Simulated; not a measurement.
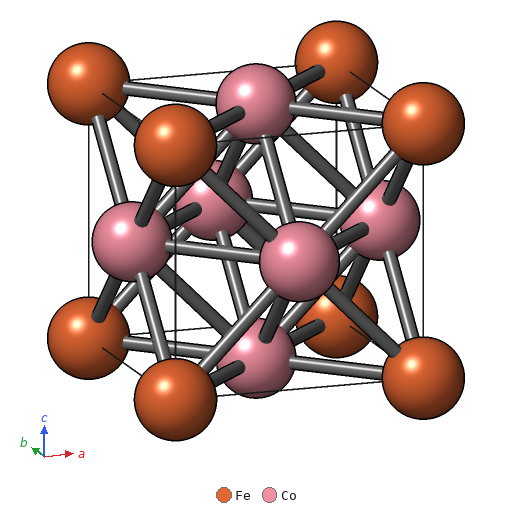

System: FeCo₃, space group Pm-3m (No. 221). The picture shows the conventional cell.

Structure:
```xyz
4
Lattice="3.5357 0.0000 0.0000 0.0000 3.5357 0.0000 0.0000 0.0000 3.5357" Properties=species:S:1:pos:R:3 pbc="T T T"
Fe    0.0000    0.0000    0.0000
Co    1.7679    1.7679    0.0000
Co    1.7679    0.0000    1.7679
Co    0.0000    1.7679    1.7679
```

One of the inputs:
```
crystal:
  lattice:
    - [3.53570262, 0.0, 0.0]
    - [0.0, 3.53570262, 0.0]
    - [0.0, 0.0, 3.53570262]
  atoms:
    - { symbol: Fe, position: [0.0, 0.0, 0.0] }
    - { symbol: Co, position: [0.5, 0.5, 0.0] }
    - { symbol: Co, position: [0.5, 0.0, 0.5] }
    - { symbol: Co, position: [0.0, 0.5, 0.5] }
basis:
  ecutwfc: 500
kpoints:
  mp_grid: { grid: [12, 12, 12] }
hamiltonian:
  xc: r2scan
scf:
  occupations: { method: gaussian, width: 0.1 }
  lower_state_search: "off"
output:
  forces: true
  stress: true
  eigenvalues: true
magnetization:
  spin_polarized: true
  initial_magnetization: 12.5
  spin_locking: { lock_magnetization: hard }
```

Launched with:
```bash
dft run input.yaml --threads 1 --pin off --max-ram 2560MiB --backend cpu --events-out ev --progress --plain --runs-dir out
```

Method: fixed-spin-moment curve at fixed atoms: the total collinear moment of the cell is held, energies count from the lowest point of the curve, pressure is positive in compression; plane-wave DFT of a periodic cell. Level: r2SCAN, collinear spin.

| setting | value |
| --- | --- |
| cell charge | 0 e |
| exact exchange fraction | 0 |
| potentials | PAW default |
| wave cutoff | 500 eV |
| k mesh | 12x12x12 |
| occupation rule | Gaussian |
| occupation width | 0.1 eV |

Describe the result: the energy above the lowest and pressure against held cell moment. The held cell moment takes the values 0.0, 5.0, 7.5, 10.0, 12.5, 15.0, 17.5, 20.0 μB.

The energy above the lowest is 648 meV/atom at held cell moment 0.0 μB and 9494 meV/atom at 20.0 μB; the lowest computed point is at held cell moment 7.5 μB (0 meV/atom). The pressure rises from −25 GPa at held cell moment 0.0 μB to 168 GPa at 20.0 μB, and changes sign near 8.0 μB.

| held cell moment (μB) | energy above the lowest (meV/atom) | pressure (GPa) |
| --- | --- | --- |
| 0.0 | 648 | −25 |
| 5.0 | 272 | −12 |
| 7.5 | 0 | −3 |
| 10.0 | 199 | 13 |
| 12.5 | 1232 | 37 |
| 15.0 | 3257 | 75 |
| 17.5 | 6052 | 119 |
| 20.0 | 9494 | 168 |

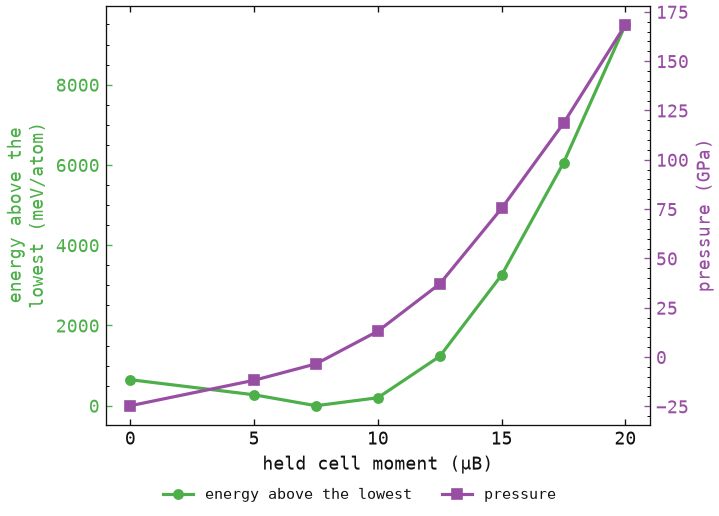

Limits of the calculation: one run started without moments; not tested for a lower state.

Cost: 8 timed runs behind this (r2SCAN single point; inputs of 4 atoms) took 12 to 42 s of wall time each (median 34 s), on one thread of Intel Xeon 6975P-C (Granite Rapids). The hosts were shared with other jobs. The program was a development build.
